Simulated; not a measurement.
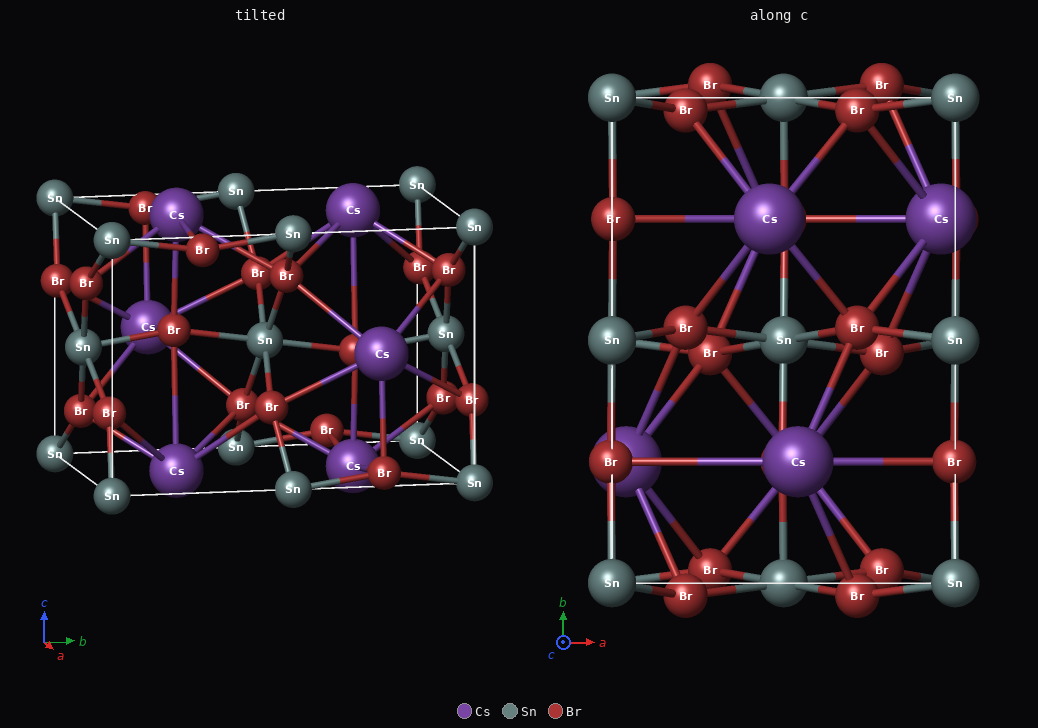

View slightly off an axis and along the c axis, drawn as a ball-and-stick model. Thin lines show the conventional unit cell, with boundary atoms drawn in all their periodic places.

CsSnBr$_{3}$, space group Pnma (No. 62), a = 8.248 Å, b = 11.663 Å, c = 8.144 Å, α = 90.00°, β = 90.00°, γ = 90.00°. The starting point was a structure listed in the Materials Project. Earlier steps of the study may have refined or changed the cell and positions. It went into a calculation with the program.

This one geometry was computed with an electronic-structure code (DFT, plane waves, PAW) at five levels of theory: PBE with spin-orbit coupling, r2SCAN, HSE06, PBE0 and PBE. It was relaxed beforehand with r2SCAN.

> How does the band gap change with the level of theory?

PBE with spin-orbit coupling: a gap of 0.49 eV, direct; PBE: a gap of 0.81 eV, direct; r2SCAN: a gap of 1.00 eV, direct; HSE06: a gap of 1.29 eV, direct; PBE0: a gap of 1.90 eV, direct.

> Collect the results in a table.

| level | cutoff (eV) | k-mesh of the run's cell | gap (eV) | pressure (GPa) |
| --- | --- | --- | --- | --- |
| PBE with spin-orbit coupling | 420 | 4×2×4 | 0.49 | 0.7 |
| r2SCAN | 500 | 4×2×4 | 1.00 | 0.0 |
| HSE06 | 420 | 2×2×2 | 1.29 | 0.4 |
| PBE0 | 420 | 2×2×2 | 1.90 | 0.4 |
| PBE | 420 | 4×2×4 | 0.81 | 0.7 |

Gaps are taken on the k-mesh, the band path or extra points of each run.

Timing: 5 timed runs behind this (inputs of 20 atoms) took 6.1 to 95 s of wall time each (median 9.6 s), on one NVIDIA H100 GPU, with 4 threads of AMD EPYC 7R13 (Zen 3). For example: PBE band structure, 6.1 s; r2SCAN single point, 7.2 s; HSE06 single point, 79 s; PBE0 single point, 95 s. This isn't a like-for-like benchmark. The hosts were shared, so the times are rough. The program was a development build.
